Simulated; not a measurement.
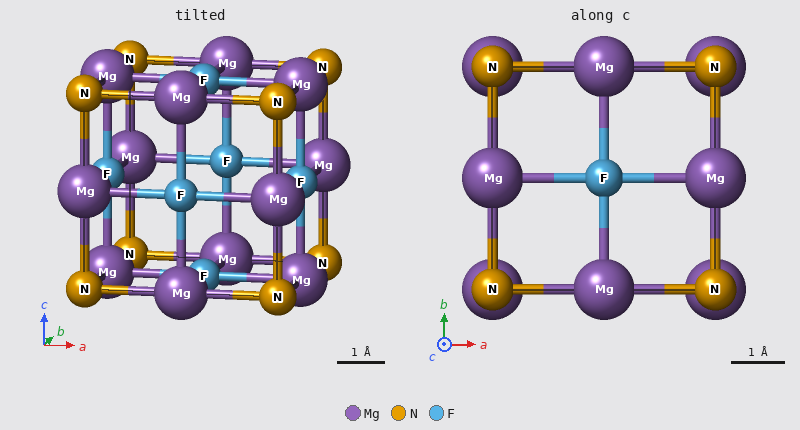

The image is a ball-and-stick drawing of a crystal, viewed slightly off an axis and along the c axis. The parallelepiped is the conventional unit cell. Cell: a = 4.28 Å, b = 4.28 Å, c = 4.28 Å, α = 90.00°, β = 90.00°, γ = 90.00°.

The model is a structure as deposited in the Crystallography Open Database, scaled to 104.4 % of the listed volume; its atoms and cell weren't optimised. It was run through an electronic-structure code as a DFT input.

Q: Notes on the structure:

A: Its composition is Mg3NF3. Its lattice is primitive cubic, its space group Pm-3m (No. 221). The cell comprises 1 formula unit: 3 Mg, 1 N, 3 F. Mg is coordinated by four F and two N in an octahedral arrangement (about 2.1 Å to F, 2.1 Å to N). N is coordinated by six Mg in an octahedral arrangement at about 2.1 Å. About every F there are four Mg in a square planar arrangement at about 2.1 Å. The bonds build a three-dimensional framework.

Method: DFT, PAW plane waves, revPBE; a basis cut at 420 eV, Brillouin-zone sampling on a 6×6×6 mesh, cold smearing of 0.16 eV, no spin polarisation.

Q: Is the electronic structure metallic or gapped?

A: An insulator at this level, with a gap of 3.68 eV on the k-mesh.

Q: State the Bader charges by element.

A: Mg +1.73 e; N -2.37 e; F -0.94 e.

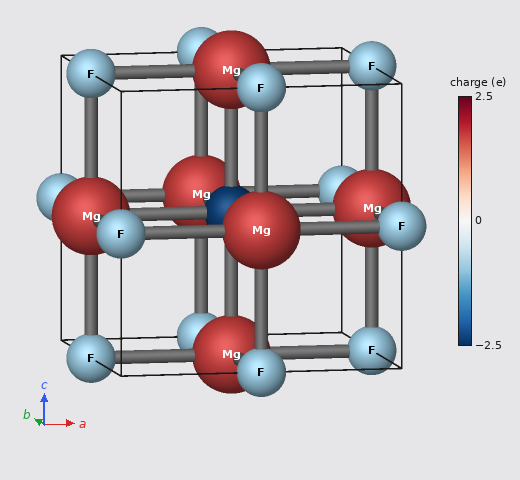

The atoms coloured by those charges. The run's cell of 7 atoms is drawn, so axes and origin can differ from the first picture.

Q: Is the structure in equilibrium?

A: No. All forces vanish to within 0.01 eV/Å. The pressure is 2.0 GPa, so the cell would expand.

Run time: the run behind this (7 atoms in its input) took 15 s of wall time on 2 threads (processor not recorded). The program was a development build.
